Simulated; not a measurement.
# Geometry relaxation of TaC (part 3 of 3)

Continued. System: TaC (slab, 8 atoms in the cell). Method: DFT PBE, scalar-relativistic, plane waves, PAW, no spin polarisation; cutoff 420 eV, 12×12×1 k-mesh, Gaussian smearing of 0.1 eV. The structure derives from an entry of the Crystallography Open Database. It belongs to a series of runs on one base structure; here: (1 1 1) slab, atoms relaxed.

Geometry of the input (Å; fractional positions):
```
3.1645  0.0000  0.0000
-1.5822  2.7405  0.0000
0.0000  0.0000  24.0433
C  0.3333  0.6667  0.3119
Ta 0.6667  0.3333  0.3657
C  0.0000  0.0000  0.4194
Ta 0.3333  0.6667  0.4731
C  0.6667  0.3333  0.5269
Ta 0.0000  0.0000  0.5806
C  0.3333  0.6667  0.6343
Ta 0.6667  0.3333  0.6881
```

```
WARN: The input density's exchange-correlation potential varies sharply where the density is thin. Do not read a vacuum level from v_tot or v_xc, or from such a field of the output density. On a cell that repeats whose density bears no net charge and no dipole along the vacuum's axis use v_es (v_loc + v_h of the components); under efield.dipole_correction with no amplitude use v_es + v_field, which holds any external_charges[].barrier, or the levels of the report's work_function block, which leave it out; under a non-zero efield.amplitude the vacuum is tilted and has no level; on a cell that repeats and bears such a dipole with no correction it is tilted too, and efield.dipole_correction with no amplitude gives each side of its ramp a level where efield: is served; in a cell that repeats whose density bears a net charge (total_charge, or a fill off its count) it is curved and has none; of a slab under crystal.periodic whose density bears no net charge use v_es, which has a level on each side, short of where the two are joined; of another it falls or rises all the way out and has none; of a slab beside external_charges read slab_vacuum_level instead, which it has where they leave it neutral. The grid or the basis barely resolves most such structure, and the values can differ between equally converged runs; as a rule a tighter scf.convergence.dr2_threshold does not remove it. Where the density itself ripples (under the LDA too) a higher basis.ecutwfc lessens it. The files hold the spikes' plane waves up to the density's cutoff. Files: v_tot and the like, and their columns of v_z.tsv (output.write_potential); v_xc and the like, and their columns of v_comp_z.tsv (output.write_potential_components); where files of the output density stand in their place, no point of their own thin density is over the threshold below, and this is of outcome.potential() and, of a run that writes arrays (npy), the arrays of these names. Measured: with its Gaussian average of σ = 0.25 Å subtracted twice, the exchange-correlation potential is over 0.1 eV at 140 of the grid points where the equally averaged density (valence and model cores) is under 1e-3 e/Å³, and 0.144 eV at the most among them, at an averaged density of 3.7e-8 e/Å³. See output.write_potential in the manual, Limitations
SCF converged after 3 iterations
Free energy (F): -40733.175751 eV
Harris-Foulkes:  -40733.175751 eV  (|F-HF|=1.55e-8)
Internal energy: -40733.159813 eV  (E = F + TS)
E sigma→0 (E₀):  -40733.167782 eV
Entropy (-TS):   -0.015938 eV (-1.992 meV/atom)
Fermi energy:    4.845711 eV
Dipole field:    D = 0.102592 V/Å  (p = 0.118218 e·Å, saw-weighted, corrected)
Work function:   Φ+ = 4.6895 eV   Φ− = 7.1562 eV
Levels:          The Fermi level and band energies are counted from a zero that moves with the ramp; work functions are not
--- Per-component energies (eV) ---
  E_band       = -1232.060837
  E_kinetic    = 1815.906082
  E_local      = -66021.415389  (includes V_loc(G=0)·N_el)
  E_nonlocal   = 165.425926
  E_hartree    = 32171.881229
  E_xc         = -1066.869176
  E_vxc        = -1055.389091  (∫ρ·V_xc dr)
  E_paw        = -33982.614328  (= ΣΔE_a)
  E_vpaw       = -478.235716  (= ΣTr[D̂ρ^β])
  E_aug_tail   = 0.000634  (compensation charges beyond the density's cutoff)
  E_efield     = 0.006064  (sawtooth field / dipole correction)
  E_vefield    = -2.104457  (∫n·V_field dr)
  E_ewald      = 26184.519147
  E_smearing   = -0.015938  (= −TS)
  E_closure    = 0.000000  (closes the sum)
  Σ components = -40733.175751   (vs F -40733.175751, Δ=0.00e0)
--- Forces (eV/Å), atoms counted from 1 ---
  atom   1  C     -0.00000000    -0.00000000    -0.00504244
  atom   2  Ta    -0.00000000    -0.00000000     0.00587852
  atom   3  C      0.00000000    -0.00000000     0.00356303
  atom   4  Ta    -0.00000000    -0.00000000    -0.00665735
  atom   5  C      0.00000000     0.00000000    -0.00095775
  atom   6  Ta     0.00000000     0.00000000     0.01059986
  atom   7  C      0.00000000     0.00000000    -0.01081361
  atom   8  Ta    -0.00000000    -0.00000000     0.00336564
  max |Σ_I F_I| component: 6.41e-5 eV/Å
--- Band table (eV; the first three rows and the last of 19) ---
  k-point 0: bands = ["-63.8164", "-63.6220", "-63.2582", "-62.3712", "-30.5574", "-30.3008", "-30.1387", "-30.1387", "-29.9560", "-29.9560", "-29.8559", "-29.4939", "-29.4939", "-29.0043", "-28.7262", "-28.7262", "-9.1671", "-8.0345", "-6.5388", "-4.7654", "-2.3990", "-0.3495", "0.0070", "0.0070", "0.8935", "0.8935", "1.8448", "2.4195", "2.4195", "3.0764", "3.7301", "3.7301", "4.1515", "4.7164", "4.7164", "5.3982", "5.5461", "5.5461", "6.7461", "7.2091", "7.2091", "7.3370"]
  k-point 1: bands = ["-63.8144", "-63.6201", "-63.2564", "-62.3692", "-30.5461", "-30.2998", "-30.1728", "-30.1472", "-29.9953", "-29.9642", "-29.8508", "-29.5261", "-29.5013", "-28.9990", "-28.7639", "-28.7347", "-9.0108", "-7.9165", "-6.4929", "-4.7219", "-2.3282", "-0.5306", "0.0857", "0.1416", "0.6486", "0.9426", "1.8934", "2.0718", "2.4067", "2.8319", "3.5340", "3.6420", "4.0726", "4.6165", "4.7102", "5.3454", "5.7830", "5.9495", "6.7289", "7.0990", "7.0998", "7.5334"]
  k-point 2: bands = ["-63.8090", "-63.6147", "-63.2514", "-62.3637", "-30.5154", "-30.3169", "-30.2490", "-30.1704", "-30.0878", "-29.9865", "-29.8474", "-29.6120", "-29.5213", "-28.9849", "-28.8653", "-28.7580", "-8.5698", "-7.6030", "-6.4201", "-4.6061", "-2.0474", "-0.8024", "0.0497", "0.2672", "0.3514", "1.0365", "1.2705", "1.7783", "2.2908", "2.4010", "3.4228", "3.6105", "3.8805", "4.3266", "5.0750", "5.3104", "5.9750", "6.0798", "6.9613", "7.3842", "7.4439", "7.7088"]
  k-point 18: bands = ["-63.7832", "-63.5889", "-63.2275", "-62.3373", "-30.5249", "-30.5094", "-30.4121", "-30.3420", "-30.2551", "-30.1923", "-29.8671", "-29.8436", "-29.7677", "-29.1239", "-29.0832", "-28.9139", "-6.5387", "-6.2988", "-5.9549", "-3.5898", "-1.5770", "-1.2768", "-0.7959", "-0.6457", "0.0839", "0.5009", "0.5387", "0.6991", "1.0669", "2.2743", "4.0493", "4.2690", "4.5338", "4.8716", "6.0369", "6.5185", "6.6254", "7.1742", "7.4803", "7.9089", "7.9090", "8.5765"]
--- Relaxed structure (7 steps of the walk, 6 accepted, 0 SCFs on fresh bases) ---
  F+E_penalty+E_count = -40733.17575129 eV   max|allowed force component| = 1.081e-2 eV/Å
  atoms:
    - { symbol: C, position: [0.33333333333333326, 0.6666666666666665, 0.3199659823797728] }
    - { symbol: Ta, position: [0.6666666666666665, 0.33333333333333326, 0.3601260471242577] }
    - { symbol: C, position: [3.054521072993241e-19, 6.109042146127978e-19, 0.42197212547881396] }
    - { symbol: Ta, position: [0.33333333333333326, 0.6666666666666665, 0.4709770775980529] }
    - { symbol: C, position: [0.6666666666666665, 0.33333333333333326, 0.526731238811815] }
    - { symbol: Ta, position: [6.85038190554034e-20, 1.3700763811326543e-19, 0.5811746111650067] }
    - { symbol: C, position: [0.33333333333333326, 0.6666666666666665, 0.6359885127566205] }
    - { symbol: Ta, position: [0.6666666666666665, 0.33333333333333326, 0.6830644046856602] }
```

Trajectory as extended XYZ (Å, eV, eV/Å), 7 frames, from step=1 to step=7
```
8
Lattice="3.1645 0.0000 0.0000 -1.5822 2.7405 0.0000 0.0000 0.0000 24.0433" Properties=species:S:1:pos:R:3:forces:R:3 step=1 energy=-40732.41273
C     0.0000    1.8270    7.5000    0.0000   0.0000   3.1443
Ta    1.5822    0.9135    8.7919    0.0000   0.0000  -3.4929
C     0.0000    0.0000   10.0838    0.0000   0.0000   0.6011
Ta    0.0000    1.8270   11.3757    0.0000   0.0000  -0.7031
C     1.5822    0.9135   12.6676    0.0000   0.0000   0.0335
Ta    0.0000    0.0000   13.9595    0.0000   0.0000   1.0950
C     0.0000    1.8270   15.2514    0.0000   0.0000   1.3072
Ta    1.5822    0.9135   16.5433    0.0000   0.0000  -1.9851
8
Lattice="3.1645 0.0000 0.0000 -1.5822 2.7405 0.0000 0.0000 0.0000 24.0433" Properties=species:S:1:pos:R:3:forces:R:3 step=2 energy=-40733.04663
C     0.0000    1.8270    7.6947    0.0000   0.0000  -0.0900
Ta    1.5822    0.9135    8.6947    0.0000   0.0000  -0.5439
C     0.0000    0.0000   10.0531    0.0000   0.0000   1.5375
Ta    0.0000    1.8270   11.3352    0.0000   0.0000  -0.3884
C     1.5822    0.9135   12.6814    0.0000   0.0000  -0.1489
Ta    0.0000    0.0000   14.0282    0.0000   0.0000  -1.3254
C     0.0000    1.8270   15.2835    0.0000   0.0000   0.1618
Ta    1.5822    0.9135   16.4022    0.0000   0.0000   0.7968
8
Lattice="3.1645 0.0000 0.0000 -1.5822 2.7405 0.0000 0.0000 0.0000 24.0433" Properties=species:S:1:pos:R:3:forces:R:3 step=3 energy=-40733.15373
C     0.0000    1.8270    7.7241    0.0000   0.0000  -0.1155
Ta    1.5822    0.9135    8.7025    0.0000   0.0000  -0.3633
C     0.0000    0.0000   10.1189    0.0000   0.0000   0.5513
Ta    0.0000    1.8270   11.3325    0.0000   0.0000  -0.3437
C     1.5822    0.9135   12.6423    0.0000   0.0000   0.2954
Ta    0.0000    0.0000   13.9642    0.0000   0.0000  -0.0354
C     0.0000    1.8270   15.2734    0.0000   0.0000   0.1213
Ta    1.5822    0.9135   16.4152    0.0000   0.0000  -0.1093
8
Lattice="3.1645 0.0000 0.0000 -1.5822 2.7405 0.0000 0.0000 0.0000 24.0433" Properties=species:S:1:pos:R:3:forces:R:3 step=4 energy=-40733.14152 accepted=F
C     0.0000    1.8270    7.6830    0.0000   0.0000  -0.0578
Ta    1.5822    0.9135    8.6369    0.0000   0.0000   0.1175
C     0.0000    0.0000   10.1499    0.0000   0.0000  -0.1942
Ta    0.0000    1.8270   11.2974    0.0000   0.0000   0.6680
C     1.5822    0.9135   12.7043    0.0000   0.0000  -0.8989
Ta    0.0000    0.0000   13.9630    0.0000   0.0000   0.5248
C     0.0000    1.8270   15.3125    0.0000   0.0000  -0.3007
Ta    1.5822    0.9135   16.4261    0.0000   0.0000   0.1409
8
Lattice="3.1645 0.0000 0.0000 -1.5822 2.7405 0.0000 0.0000 0.0000 24.0433" Properties=species:S:1:pos:R:3:forces:R:3 step=5 energy=-40733.17493
C     0.0000    1.8270    7.6997    0.0000   0.0000   0.0099
Ta    1.5822    0.9135    8.6698    0.0000   0.0000  -0.0937
C     0.0000    0.0000   10.1447    0.0000   0.0000   0.0520
Ta    0.0000    1.8270   11.3267    0.0000   0.0000  -0.0509
C     1.5822    0.9135   12.6612    0.0000   0.0000   0.0227
Ta    0.0000    0.0000   13.9679    0.0000   0.0000   0.0509
C     0.0000    1.8270   15.2866    0.0000   0.0000  -0.0200
Ta    1.5822    0.9135   16.4164    0.0000   0.0000   0.0290
8
Lattice="3.1645 0.0000 0.0000 -1.5822 2.7405 0.0000 0.0000 0.0000 24.0433" Properties=species:S:1:pos:R:3:forces:R:3 step=6 energy=-40733.17575
C     0.0000    1.8270    7.6930    0.0000   0.0000  -0.0050
Ta    1.5822    0.9135    8.6586    0.0000   0.0000   0.0055
C     0.0000    0.0000   10.1456    0.0000   0.0000   0.0036
Ta    0.0000    1.8270   11.3238    0.0000   0.0000  -0.0066
C     1.5822    0.9135   12.6643    0.0000   0.0000  -0.0011
Ta    0.0000    0.0000   13.9733    0.0000   0.0000   0.0105
C     0.0000    1.8270   15.2912    0.0000   0.0000  -0.0108
Ta    1.5822    0.9135   16.4231    0.0000   0.0000   0.0034
8
Lattice="3.1645 0.0000 0.0000 -1.5822 2.7405 0.0000 0.0000 0.0000 24.0433" Properties=species:S:1:pos:R:3:forces:R:3 step=7 energy=-40733.17575
C     0.0000    1.8270    7.6930    0.0000   0.0000  -0.0050
Ta    1.5822    0.9135    8.6586    0.0000   0.0000   0.0059
C     0.0000    0.0000   10.1456    0.0000   0.0000   0.0036
Ta    0.0000    1.8270   11.3238    0.0000   0.0000  -0.0067
C     1.5822    0.9135   12.6643    0.0000   0.0000  -0.0010
Ta    0.0000    0.0000   13.9733    0.0000   0.0000   0.0106
C     0.0000    1.8270   15.2912    0.0000   0.0000  -0.0108
Ta    1.5822    0.9135   16.4231    0.0000   0.0000   0.0034
```

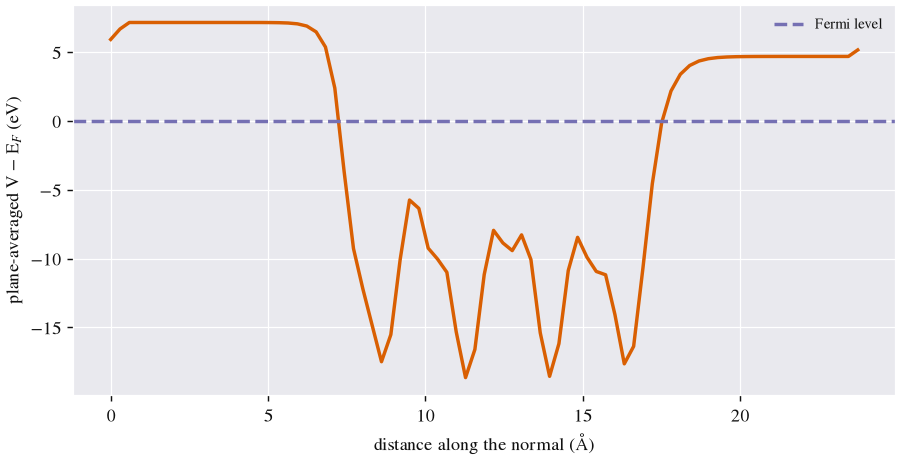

Fig. 1: Plane average of the electrostatic potential energy of an electron across the cell, from the Fermi level. The vacuum level lies 4.69 eV above the Fermi level on the upper side and 7.16 eV on the lower.

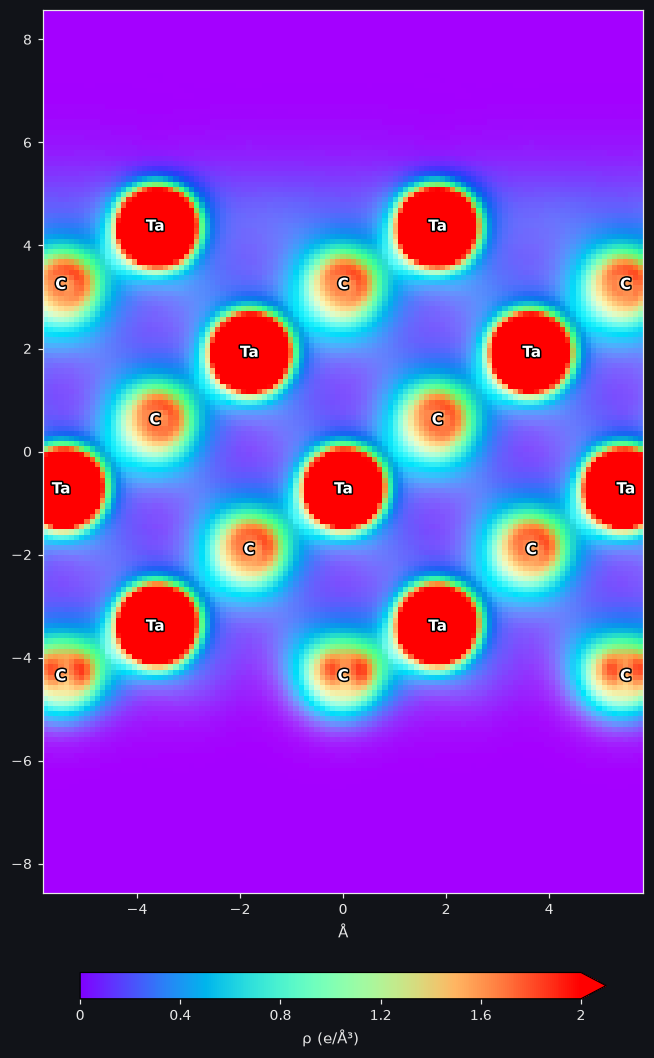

Fig. 2: Valence pseudo-density on the (110) plane of the calculation cell, a cut from vacuum to vacuum. Atoms in the plane: C and Ta. Ta–C (2.07 Å): ρ is about 0.85 e/Å³ halfway. Ta–Ta (3.06 Å): the density is about 0.27 e/Å³ at the midpoint. Ta–C (2.15 Å): the density is about 0.7 e/Å³ at the midpoint. Ta–C (2.25 Å): ρ is about 0.56 e/Å³ halfway. Ta–C (2.36 Å): ρ at the midpoint is about 0.44 e/Å³. The density dies away to nearly zero in the vacuum. The fields are those of the smooth PAW valence density.

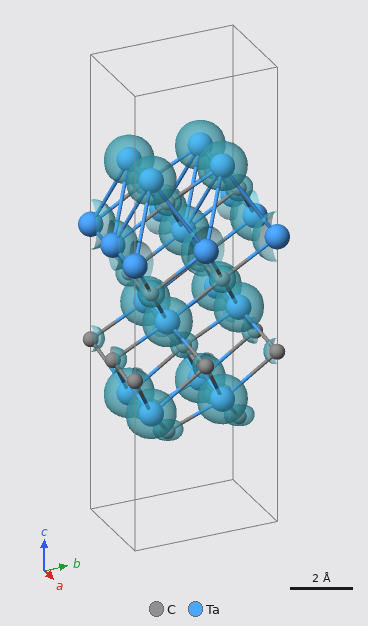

Fig. 3: Isosurface of the valence pseudo-density at 1.5 e/Å³ (cyan), seen slightly off an axis. Sticks mark near contacts. At this value the density breaks into separate islands; it holds about 45 % of the electrons treated as valence (semicore included). It is pinched off along the Ta–C (2.07 Å), Ta–Ta (3.06 Å), Ta–C (2.15 Å) and Ta–C (2.25 Å) contacts. On the grid the lowest density along these lines, outside the cores, is 0.81 e/Å³ (Ta–C, 2.07 Å), 0.27 e/Å³ (Ta–Ta, 3.06 Å), 0.68 e/Å³ (Ta–C, 2.15 Å) and 0.55 e/Å³ (Ta–C, 2.25 Å).

Summary

| quantity | value |
| --- | --- |
| outcome | converged |
| electrons treated | 68 |
| free energy | −40733.1758 eV |
| work function, top face | 4.69 eV |
| work function, bottom face | 7.16 eV |
| Fermi energy | 4.846 eV |
| gap on the k-point mesh | none (metallic) |
| final volume | 208.51 Å³ |
| work function (upper face) | 4.69 eV |
| largest force (length of the vector) at the end | 0.011 eV/Å |
| wall time | 90 s (CPU time 3 min) |
| peak memory | 0.5 GiB |

Notes

The program warns: the exchange-correlation potential is rough where the density is thin. Spin–orbit coupling is left out, which matters for Ta.

Hardware: 2 threads of Arm Neoverse V1. The host was shared, and the program was a development build.
